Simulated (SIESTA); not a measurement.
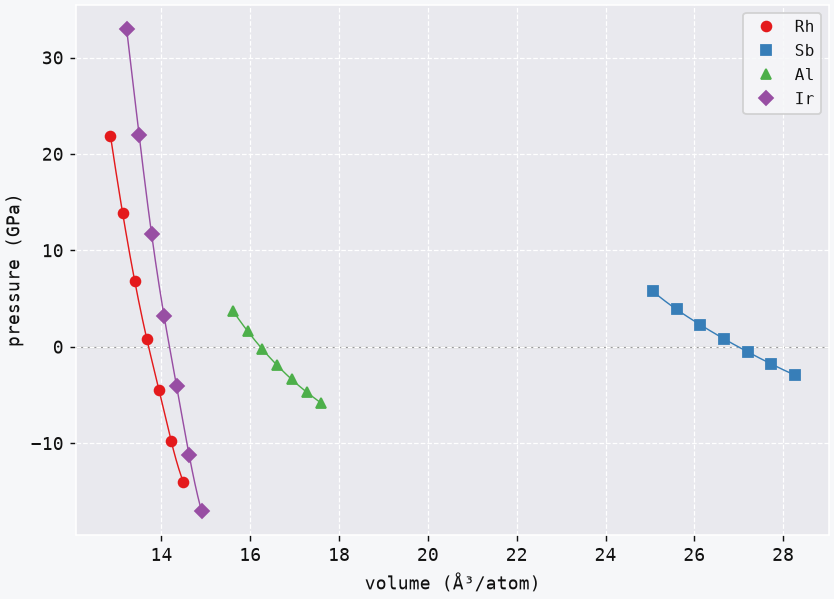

The picture above shows the pressure against volume, with one curve for each element, for Al, Ir, Rh and Sb (all in space group Fm-3m (No. 225)).

Computed with SIESTA 5.4.2: DFT in numerical atomic orbitals with pseudopotentials, no spin polarisation; energies at scaled volumes of the given cell, shape and fractions fixed, counted from the fit's minimum, third-order Birch-Murnaghan fit. Level: PBEsol.

occupations Fermi–Dirac; smearing width 0.05 eV; potentials PseudoDojo 0.4 standard, converted to PSML, two zetas on semicore shells.

Settings that differ: Rh: k mesh 12×12×12; Sb: k mesh 10×10×10; Al: k mesh 11×11×11; Ir: k mesh 12×12×12.

**Order the curves by fitted equilibrium volume, smallest first.**

Rh 13.706, Ir 14.174, Al 16.222, Sb 26.985 Å³/atom.

**Order the curves by fitted bulk modulus, smallest first.**

Sb 68.3, Al 87.8, Rh 287.8, Ir 388.8 GPa.

**For Rh: what does the pressure do across the range?**

It falls from 21.86 GPa at volume 12.85 Å³/atom to −14.00 GPa at 14.49 Å³/atom, and changes sign near 13.71 Å³/atom.

Caveats: mulliken charges mean little with such far-reaching orbitals; potentials made for another functional (Ir); short basis over semicore shells (Ir); valence orbitals made in semicore potential (Ir).

Cost: 4 timed runs behind this (PBEsol equation of state) took 2.7 to 7.5 min of wall time each, on one thread of various AMD EPYC, Arm Neoverse and Intel Xeon processors. The hosts were shared with other jobs, which can slow a run.
